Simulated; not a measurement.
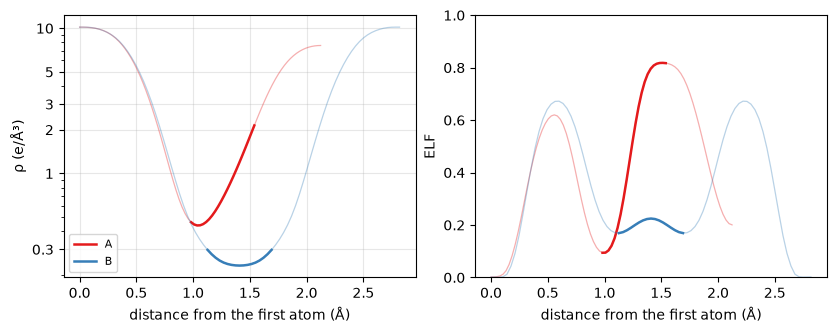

TiO. Valence charge density (pseudo) and electron localisation function along straight lines between neighbouring atoms. Thin, pale parts lie inside the atomic spheres.

Space group P6₃/mmc; a cell that goes back to a database of computed crystals (as listed there, or changed since), not necessarily the ambient phase; computed without spin polarisation.

All numbers below come from DFT PBEsol, scalar-relativistic, plane waves, PAW.

The density is the valence pseudo-density of a PAW calculation; it isn't the true density close to the nuclei.

Which curve belongs to which contact (Ti–O and Ti–Ti)? The first atom named is at distance zero.

Curve A: Ti–O (2.12 Å): the density is about 0.44 e/Å³ at the midpoint; the ELF peaks at about 0.80 in the valence shell of O, 0.6 Å from its nucleus, and is about 0.10 at the midpoint (no shared electron pair shows on this line). Curve B: Ti–Ti (2.82 Å): ρ at the midpoint is about 0.23 e/Å³; the ELF is about 0.20 at the midpoint; no localised pair shows between them.

A run of the PBEsol single point behind this (4 atoms in its input) needed 29 s (wall time) on one thread of Intel Xeon 6975P-C (Granite Rapids), with a peak memory of 0.6 GiB. The host was shared with other jobs. The program was a development build.
